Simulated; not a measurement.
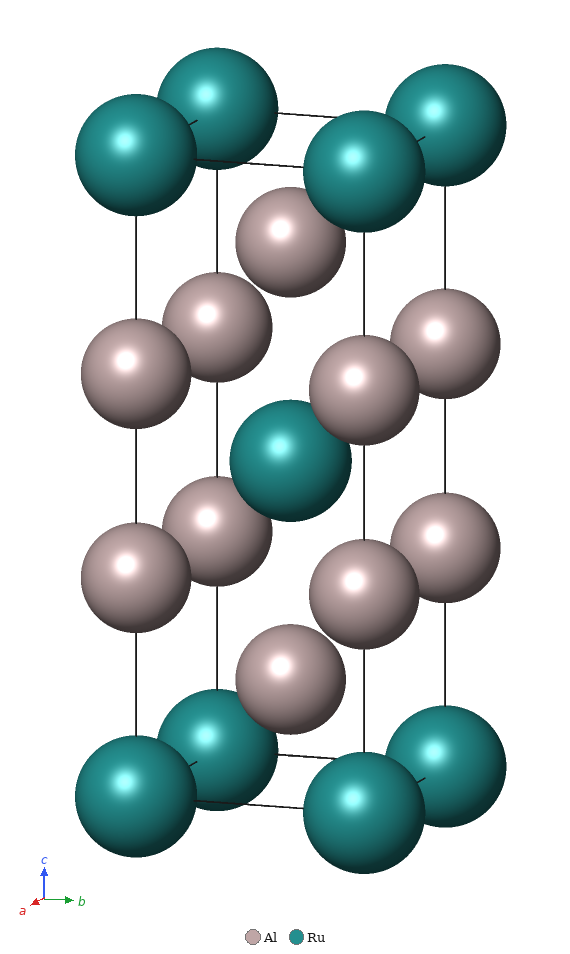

The image is a spheres-only drawing of a crystal, viewed slightly off an axis. Atoms at the boundary of the conventional unit cell (the box) are drawn once for each face, edge or corner they touch.

Cell dimensions are a = 3.12 Å, b = 3.12 Å, c = 8.45 Å, α = 90.00°, β = 90.00°, γ = 90.00°.

**What is the chemical formula?**

Al2Ru. The cell holds 4 Al, 2 Ru, counting shared atoms by their share.

**To which lattice type does it belong?**

Body-centred tetragonal.

**State the space group and its number.**

I4/mmm (No. 139), with Al on 4e and Ru on 2a.

Starting structure: a structure listed in the Materials Project. It is drawn as it came out of a relaxation with DFT r2SCAN, scalar-relativistic, plane waves, PAW.

Run time: the r2SCAN cell relaxation behind this (3 atoms in its input) took 2.3 min (wall time) on one thread of AMD EPYC 9R45 (Zen 5), with a peak memory of 0.88 GiB. The host was shared, so the time is rough. The program was a development build.
